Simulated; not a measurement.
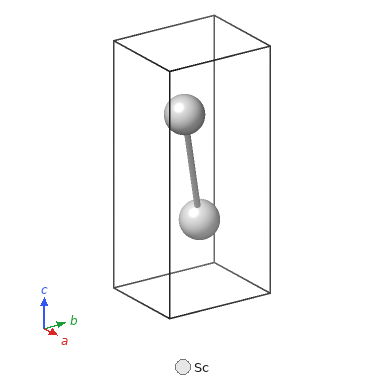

System: Sc, space group P6_3/mmc (No. 194). The picture shows the cell.

Starting cell:
```
CELL_PARAMETERS angstrom
3.30880 0.00000 0.00000
-1.65440 2.86550 0.00000
0.00000 0.00000 5.26800
ATOMIC_POSITIONS crystal
Sc 0.33333 0.66667 0.25000
Sc 0.66667 0.33333 0.75000
```

How it was computed, with an electronic-structure code: homogeneous strain of a crystal along one Voigt pattern with engineering shear, fractional coordinates fixed, by plane-wave density functional theory with PAW datasets, free energies less that of the undisturbed cell; scalar-relativistic. Level: PBEsol, no spin polarisation.

wave cutoff 420 eV; k mesh 18×18×10; occupations Gaussian; smearing width 0.15 eV; k shift (0, 0, 0) (mesh steps); start as given; strain pattern (0, 0, 1, 0, 0, 0) (xx yy zz yz xz xy with engineering shear).

What does the calculation give for the energy change against strain? The strain takes the values −0.0200, −0.0150, −0.0100, −0.0050, 0.0000, 0.0050, 0.0100, 0.0150, 0.0175, 0.0200.

The energy falls towards negative values, so the start isn't a stationary minimum along this path. The energy change rises from −9.14 meV/atom at strain −0.0200 to 14.55 meV/atom at 0.0200. The slope of stress against strain at the start, which at zero pressure is the clamped-ion constant C33, is 86.8 GPa.

```csv
strain,energy change (meV/atom)
-0.0200,-9.14
-0.0150,-7.40
-0.0100,-5.29
-0.0050,-2.82
0.0000,0.00
0.0050,3.16
0.0100,6.65
0.0150,10.45
0.0175,12.46
0.0200,14.55
```

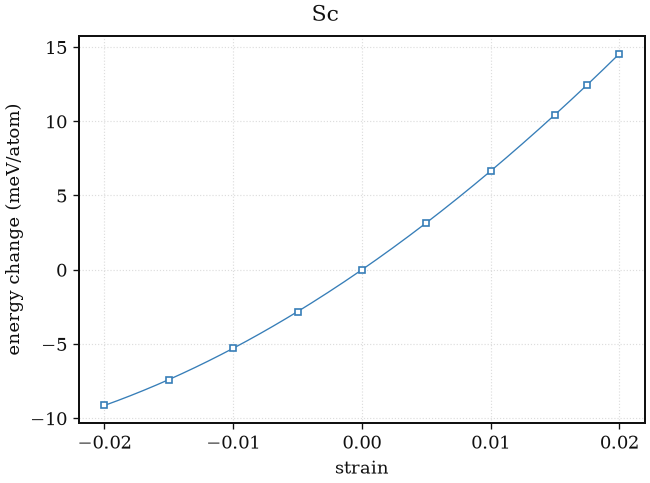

Keep in mind: reference crystal is not relaxed.

Time and hardware: 10 of the runs behind this (PBEsol single point; inputs of 2 atoms) needed 2.2 to 5.6 s of wall time each (median 2.2 s), on one thread of Arm Neoverse V2 (where recorded). Launch command of the longest: `dft run input.yaml --threads 1 --pin off --max-ram 2560MiB --backend cpu --events-out ev --progress --plain --runs-dir out`. Some hosts were shared with other jobs. The program was a development build.
